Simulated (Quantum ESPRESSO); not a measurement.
## SrNbO3: geometry relaxation (part 2 of 2)

The same run, continued: SrNbO3 (P4/mmm, 5 atoms in the cell); Kohn-Sham DFT of a periodic cell, PBEsol, GBRV 1.5 PBEsol, no spin polarisation (Quantum ESPRESSO 7.5); cutoff 612.26 eV, 7×7×7 k-mesh, fermi-dirac of 0.05 eV. The structure derives from a Materials Project entry.

Geometry of the input (Å; fractional positions):
```
4.1104  0.0000  0.0000
0.0000  4.0697  0.0000
0.0000  0.0000  4.0697
Nb 0.0000  0.0000  0.0000
Sr 0.5000  0.5000  0.5000
O  0.5000  0.0000  0.0000
O  0.0000  0.0000  0.5000
O  0.0000  0.5000  0.0000
```

Output, continued
```
   -43.7162 -23.4246 -20.0006 -19.9984 -19.8940  -7.2164  -6.5854  -6.4969
    -5.3965  -5.2300  -5.1191   5.8009   5.9755   6.2522   6.9456   7.1900
     7.7796   8.0785   8.4305   8.8562  13.3311  13.4619  13.9553  15.9873
    16.4549  16.6640  16.9960  17.6256  18.2173

          k = 0.0000 0.2886 0.4329 (  2337 PWs)   bands (ev):

   -43.7157 -23.4205 -20.0443 -19.9989 -19.8923  -7.1857  -6.5498  -6.3544
    -5.3859  -5.1557  -5.0699   5.1545   5.5240   6.0675   6.8578   6.9533
     7.7817   8.0166   8.3447   8.9856  13.4487  14.1915  14.5658  16.1544
    16.8818  17.2448  17.3931  17.7667  18.2473

          k = 0.0000 0.4329 0.4329 (  2348 PWs)   bands (ev):

   -43.7151 -23.4159 -20.0446 -20.0442 -19.8906  -6.9807  -6.4814  -6.4359
    -5.3738  -5.0614  -5.0480   5.0793   5.1148   5.2567   6.7401   6.7632
     7.9316   7.9966   8.2397   9.2893  14.2011  14.2193  15.0290  16.0880
    17.2199  17.3583  18.2487  18.4116  18.4241

          k = 0.1429 0.0000 0.0000 (  2349 PWs)   bands (ev):

   -43.7180 -23.4361 -19.9222 -19.9190 -19.9190  -7.3753  -6.8279  -6.6820
    -5.4164  -5.4164  -5.3346   6.9286   7.2582   7.2582   8.1391   8.1391
     8.2050   8.3693   8.9004   8.9004  11.8098  12.2359  12.2359  14.7810
    14.9159  14.9912  15.7408  16.3092  17.6380

          k = 0.1429 0.0000 0.1443 (  2353 PWs)   bands (ev):

   -43.7177 -23.4342 -19.9444 -19.9214 -19.9181  -7.3404  -6.7603  -6.7000
    -5.4114  -5.3721  -5.2887   6.7797   7.0194   7.2153   7.6355   7.9437
     8.2795   8.3346   8.5644   8.7806  12.2337  12.3578  12.5760  15.1443
    15.1976  15.2645  16.0683  16.7072  17.6294

          k = 0.1429 0.0000 0.2886 (  2340 PWs)   bands (ev):

   -43.7170 -23.4299 -20.0003 -19.9197 -19.9160  -7.3797  -6.7092  -6.4775
    -5.4002  -5.3419  -5.1362   5.9947   6.6072   7.1174   7.1493   7.5361
     7.7730   8.3019   8.4668   8.6531  12.3640  13.3519  13.4305  15.7943
    15.8518  16.0669  16.2457  17.4214  17.9422

          k = 0.1429 0.0000 0.4329 (  2345 PWs)   bands (ev):

   -43.7164 -23.4264 -20.0444 -19.9184 -19.9143  -7.4579  -6.6994  -6.1896
    -5.3911  -5.3096  -5.0231   5.1644   6.2885   7.0194   7.0408   7.2526
     7.5533   8.2779   8.3304   8.5979  12.4502  14.1711  14.2171  16.0856
    16.3749  16.4673  17.1380  17.2388  18.1923

          k = 0.1429 0.1443 0.1443 (  2346 PWs)   bands (ev):

   -43.7173 -23.4322 -19.9441 -19.9431 -19.9206  -7.2749  -6.7351  -6.6890
    -5.3858  -5.3831  -5.2337   6.6085   6.9743   7.0020   7.5199   7.5341
     8.0135   8.5179   8.5191   8.5468  12.5743  12.6511  12.6759  15.4299
    15.4615  15.5287  16.6649  16.8116  17.7471

          k = 0.1429 0.1443 0.2886 (  2337 PWs)   bands (ev):

   -43.7166 -23.4276 -19.9999 -19.9418 -19.9189  -7.2696  -6.6641  -6.5047
    -5.4113  -5.3144  -5.1281   5.9689   6.4596   6.7845   7.0461   7.1854
     7.8387   8.3505   8.4417   8.5362  12.7241  13.4717  13.4983  16.0019
    16.1034  16.2359  16.7008  17.6464  17.9679

          k = 0.1429 0.1443 0.4329 (  2341 PWs)   bands (ev):

   -43.7161 -23.4240 -20.0442 -19.9404 -19.9174  -7.3339  -6.6332  -6.2385
    -5.4349  -5.2353  -5.0578   5.1623   6.1402   6.5491   6.8561   7.1123
     7.9085   8.1758   8.3857   8.4229  12.8134  14.2390  14.2604  16.5155
    16.5911  16.6802  17.1192  17.5364  17.8014

          k = 0.1429 0.2886 0.2886 (  2338 PWs)   bands (ev):

   -43.7160 -23.4226 -19.9997 -19.9980 -19.9169  -7.0980  -6.5476  -6.4882
    -5.4131  -5.2765  -5.1019   5.7902   5.9780   6.2805   6.6026   6.8224
     7.5531   8.3243   8.4122   8.8660  13.5247  13.6049  14.0033  16.3175
    16.5655  16.7335  17.2840  17.7894  18.0685

          k = 0.1429 0.2886 0.4329 (  2344 PWs)   bands (ev):

   -43.7154 -23.4185 -20.0438 -19.9981 -19.9153  -7.0595  -6.4870  -6.3368
    -5.4396  -5.1755  -5.1023   5.1566   5.5813   6.0728   6.4565   6.6745
     7.5808   8.2820   8.3563   8.9924  13.6374  14.2999  14.6057  16.5883
    16.9349  17.1738  17.5448  17.6902  18.0881

          k = 0.1429 0.4329 0.4329 (  2352 PWs)   bands (ev):

   -43.7149 -23.4141 -20.0436 -20.0433 -19.9136  -6.8345  -6.4274  -6.3788
    -5.4219  -5.1343  -5.1047   5.0820   5.2155   5.2769   6.4378   6.4680
     7.5472   8.3289   8.3687   9.2989  14.3329  14.3503  15.0820  16.3266
    17.3108  17.6520  17.6901  17.8123  18.6083

          k = 0.2857 0.0000 0.0000 (  2333 PWs)   bands (ev):

   -43.7174 -23.4327 -19.9712 -19.9171 -19.9171  -7.4863  -6.8174  -6.3762
    -5.4073  -5.4073  -5.1475   6.0673   7.1944   7.1944   7.5584   7.6776
     7.6776   7.9323   8.8136   8.8136  11.9153  13.2407  13.2407  15.4830
    15.5601  15.7664  15.9816  17.3084  17.6126

          k = 0.2857 0.0000 0.1443 (  2338 PWs)   bands (ev):

   -43.7171 -23.4304 -19.9709 -19.9429 -19.9162  -7.3979  -6.7532  -6.4444
    -5.4014  -5.3303  -5.1509   6.0438   6.6481   7.1387   7.1566   7.5497
     7.7743   8.3064   8.4835   8.6500  12.3999  13.2697  13.3781  15.7685
    15.8247  16.0370  16.3640  17.4480  17.8474

          k = 0.2857 0.0000 0.2886 (  2331 PWs)   bands (ev):

   -43.7164 -23.4253 -19.9999 -19.9701 -19.9142  -7.2690  -6.5815  -6.5138
    -5.3881  -5.2134  -5.1187   5.8349   6.0144   6.2731   7.0082   7.2565
     7.7522   8.0288   8.4494   8.8517  13.2890  13.4401  13.8980  16.1279
    16.3872  16.6792  16.9726  17.6593  18.1553

          k = 0.2857 0.0000 0.4329 (  2335 PWs)   bands (ev):

   -43.7158 -23.4212 -20.0448 -19.9696 -19.9125  -7.2374  -6.5660  -6.3617
    -5.3774  -5.1489  -5.0465   5.1556   5.5682   6.1158   6.8936   7.0406
     7.7407   7.9703   8.3657   8.9635  13.3773  14.1931  14.5241  16.3037
    16.8201  17.2259  17.3553  17.7820  18.3214

          k = 0.2857 0.1443 0.1443 (  2335 PWs)   bands (ev):

   -43.7167 -23.4282 -19.9704 -19.9421 -19.9419  -7.2932  -6.7014  -6.4787
    -5.4120  -5.3006  -5.1384   6.0137   6.5047   6.8332   7.0382   7.1768
     7.8359   8.3573   8.4403   8.5515  12.7536  13.4161  13.4284  16.0080
    16.0349  16.2682  16.8046  17.6849  17.9389

          k = 0.2857 0.1443 0.2886 (  2341 PWs)   bands (ev):

   -43.7161 -23.4231 -19.9992 -19.9694 -19.9401  -7.1338  -6.5429  -6.5031
    -5.4136  -5.2612  -5.0995   5.8184   6.0170   6.3039   6.6260   6.8383
     7.5417   8.3325   8.3983   8.8639  13.4976  13.5999  13.9489  16.3680
    16.5105  16.7496  17.3585  17.7820  18.1000

          k = 0.2857 0.1443 0.4329 (  2336 PWs)   bands (ev):

   -43.7155 -23.4190 -20.0441 -19.9686 -19.9385  -7.0952  -6.4998  -6.3423
    -5.4355  -5.1651  -5.0889   5.1578   5.6248   6.1198   6.4435   6.7265
     7.5683   8.2821   8.3451   8.9731  13.5878  14.3094  14.5668  16.6527
    16.9009  17.1767  17.5429  17.7325  18.1010

          k = 0.2857 0.2886 0.2886 (  2344 PWs)   bands (ev):

   -43.7154 -23.4181 -19.9975 -19.9973 -19.9677  -6.8755  -6.4508  -6.4328
    -5.3931  -5.3794  -5.1052   5.7291   5.9848   6.0357   6.3254   6.3533
     6.5377   8.6581   8.6736   8.9781  14.0496  14.0630  14.1061  16.4427
    16.8615  16.8894  17.7601  17.8070  18.7470

          k = 0.2857 0.2886 0.4329 (  2348 PWs)   bands (ev):

   -43.7148 -23.4141 -20.0425 -19.9961 -19.9663  -6.7756  -6.3339  -6.3035
    -5.5019  -5.2746  -5.1620   5.1616   5.6495   6.0137   6.0658   6.1322
     6.5254   8.7016   8.8377   9.0755  14.1391  14.6181  14.7178  16.7076
    16.8046  16.9476  17.5591  18.2187  18.8020

          k = 0.2857 0.4329 0.4329 (  2346 PWs)   bands (ev):

   -43.7143 -23.4101 -20.0412 -20.0412 -19.9645  -6.5016  -6.2777  -6.2212
    -5.5157  -5.3262  -5.2562   5.0882   5.2739   5.4876   6.0071   6.0593
     6.2906   8.9107   8.9449   9.3228  14.6920  14.7170  15.1876  16.2934
    16.7506  16.8159  17.8316  18.5218  18.9638

          k = 0.4286 0.0000 0.0000 (  2344 PWs)   bands (ev):

   -43.7169 -23.4299 -20.0098 -19.9156 -19.9156  -7.5877  -6.8090  -6.0736
    -5.4000  -5.4000  -5.0166   5.2817   7.1806   7.1806   7.1827   7.3355
     7.3355   7.7357   8.7697   8.7697  12.0064  14.0468  14.0468  15.7343
    16.0531  16.1474  17.0497  17.1462  18.0786

          k = 0.4286 0.0000 0.1443 (  2339 PWs)   bands (ev):

   -43.7166 -23.4274 -20.0098 -19.9418 -19.9147  -7.4772  -6.7402  -6.1870
    -5.3934  -5.2966  -5.0413   5.2773   6.3214   7.0375   7.1089   7.2398
     7.5588   8.2893   8.3563   8.5946  12.4804  14.0578  14.1202  16.1350
    16.3407  16.3893  17.2079  17.2809  18.1209

          k = 0.4286 0.0000 0.2886 (  2340 PWs)   bands (ev):

   -43.7159 -23.4217 -20.0099 -19.9996 -19.9127  -7.2409  -6.5812  -6.3698
    -5.3784  -5.1310  -5.0681   5.2660   5.5810   6.0577   6.9409   7.0162
     7.7420   7.9737   8.3627   8.9887  13.4513  14.0829  14.4727  16.3024
    16.7937  17.2312  17.3708  17.8255  18.2628

          k = 0.4286 0.0000 0.4329 (  2343 PWs)   bands (ev):

   -43.7153 -23.4171 -20.0451 -20.0100 -19.9111  -7.0610  -6.4944  -6.4562
    -5.3663  -5.0459  -5.0200   5.1302   5.1721   5.3088   6.7816   6.8605
     7.8805   7.9412   8.2612   9.2708  14.1013  14.2109  14.9500  16.2085
    17.1445  17.3610  18.2914  18.4077  18.4643

          k = 0.4286 0.1443 0.1443 (  2339 PWs)   bands (ev):

   -43.7163 -23.4250 -20.0096 -19.9411 -19.9406  -7.3577  -6.6731  -6.2408
    -5.4343  -5.2196  -5.0705   5.2747   6.1833   6.6106   6.8465   7.1050
     7.9029   8.1939   8.3857   8.4518  12.8376  14.1395  14.1579  16.5034
    16.5281  16.7745  17.1269  17.5811  17.7656

          k = 0.4286 0.1443 0.2886 (  2336 PWs)   bands (ev):

   -43.7156 -23.4195 -20.0093 -19.9986 -19.9387  -7.0997  -6.5173  -6.3501
    -5.4370  -5.1577  -5.0955   5.2686   5.6389   6.0620   6.5084   6.6722
     7.5669   8.2885   8.3482   8.9965  13.6523  14.2078  14.5165  16.6495
    16.8938  17.1573  17.5488  17.7450  18.1230

          k = 0.4286 0.1443 0.4329 (  2342 PWs)   bands (ev):

   -43.7150 -23.4150 -20.0439 -20.0089 -19.9370  -6.8992  -6.4382  -6.3989
    -5.4179  -5.1167  -5.0830   5.1349   5.2743   5.3303   6.4369   6.5138
     7.5382   8.3186   8.3529   9.2818  14.2510  14.3512  15.0065  16.3660
    17.2650  17.6482  17.7231  17.9076  18.5967

          k = 0.4286 0.2886 0.2886 (  2350 PWs)   bands (ev):

   -43.7149 -23.4145 -20.0077 -19.9967 -19.9958  -6.7863  -6.3544  -6.3112
    -5.5054  -5.2701  -5.1521   5.2741   5.6862   5.9968   6.0848   6.0929
     6.4867   8.7104   8.8339   9.0888  14.1854  14.5566  14.6508  16.7154
    16.7739  16.9639  17.5269  18.2152  18.9542

          k = 0.4286 0.2886 0.4329 (  2350 PWs)   bands (ev):

   -43.7144 -23.4105 -20.0415 -20.0065 -19.9944  -6.5279  -6.2825  -6.2392
    -5.5189  -5.3114  -5.2448   5.1423   5.3245   5.5518   5.9724   6.0567
     6.2335   8.9193   8.9485   9.3099  14.6591  14.7395  15.1194  16.2628
    16.7642  16.8489  17.8181  18.4860  18.9469

          k = 0.4286 0.4329 0.4329 (  2343 PWs)   bands (ev):

   -43.7138 -23.4068 -20.0396 -20.0394 -20.0045  -6.2147  -6.0914  -6.0872
    -5.5462  -5.5369  -5.4308   5.0934   5.1867   5.4637   5.7007   5.7921
     5.8267   9.2811   9.2918   9.3584  15.1028  15.1993  15.2479  16.1121
    16.1491  16.2470  18.3151  18.4265  18.4615

     the Fermi energy is    12.8165 ev

!    total energy              =    -285.30143124 Ry
     estimated scf accuracy    <          6.6E-11 Ry
     smearing contrib. (-TS)   =      -0.00067265 Ry
     internal energy E=F+TS    =    -285.30075858 Ry

     The total energy is F=E-TS. E is the sum of the following terms:
     one-electron contribution =     -69.26004886 Ry
     hartree contribution      =      57.02640755 Ry
     xc contribution           =     -58.12118585 Ry
     ewald contribution        =    -214.94593143 Ry

     convergence has been achieved in  12 iterations

     negative rho (up, down):  6.629E-02 0.000E+00

     Forces acting on atoms (cartesian axes, Ry/au):

     atom    1 type  1   force =     0.00000000    0.00000000    0.00000000
     atom    2 type  2   force =     0.00000000    0.00000000    0.00000000
     atom    3 type  3   force =     0.00000000    0.00000000    0.00000000
     atom    4 type  3   force =     0.00000000    0.00000000    0.00000000
     atom    5 type  3   force =     0.00000000    0.00000000    0.00000000

     Total force =     0.000000     Total SCF correction =     0.000000

     Computing stress (Cartesian axis) and pressure

     negative rho (up, down):  6.629E-02 0.000E+00
          total   stress  (Ry/bohr**3)                   (kbar)     P=      -82.91
  -0.00067302   0.00000000   0.00000000          -99.01        0.00        0.00
   0.00000000  -0.00050891   0.00000000            0.00      -74.86        0.00
   0.00000000   0.00000000  -0.00050891            0.00        0.00      -74.86

     BFGS Geometry Optimization
     Energy error            =      0.0E+00 Ry
     Gradient error          =      0.0E+00 Ry/Bohr

     bfgs converged in   1 scf cycles and   0 bfgs steps
     (criteria: energy <  1.0E-05 Ry, force <  4.0E-04 Ry/Bohr)

     End of BFGS Geometry Optimization

     Final energy             =    -285.3014312381 Ry
Begin final coordinates

ATOMIC_POSITIONS (crystal)
Nb               0.0000000000        0.0000000000        0.0000000000
Sr               0.5000000000        0.5000000000        0.5000000000
O                0.5000000000        0.0000000000        0.0000000000
O                0.0000000000        0.0000000000        0.5000000000
O                0.0000000000        0.5000000000        0.0000000000
End final coordinates

=------------------------------------------------------------------------------=
   JOB DONE.
=------------------------------------------------------------------------------=
```

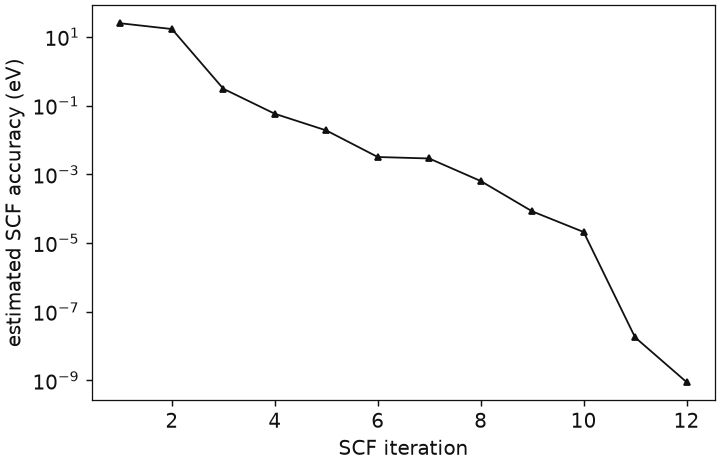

Convergence of the self-consistent field: estimated SCF accuracy against the iteration. The field takes 12 iterations in all.

Results in brief

```csv
quantity,value
outcome,converged
space group (tolerance 0.01 Å),P4/mmm (123)
electrons treated,41
free energy,−3881.7237 eV
Fermi energy,12.816 eV
gap on the k-point mesh,none (metallic)
pressure,−8.29 GPa
final volume,68.08 Å³
largest force (length of the vector),under 0.001 eV/Å
hardware,"2 threads of Arm Neoverse V2, 24 GiB of memory available, shared host"
wall time,31 s (CPU time 62 s)
peak memory,0.34 GiB
```

Remarks

Notes on the run: negative rho. The cell holds an odd number of electrons but the run has no spin polarisation. The cell is under a tension of 8.3 GPa at this level, so it is not at its volume of zero pressure.
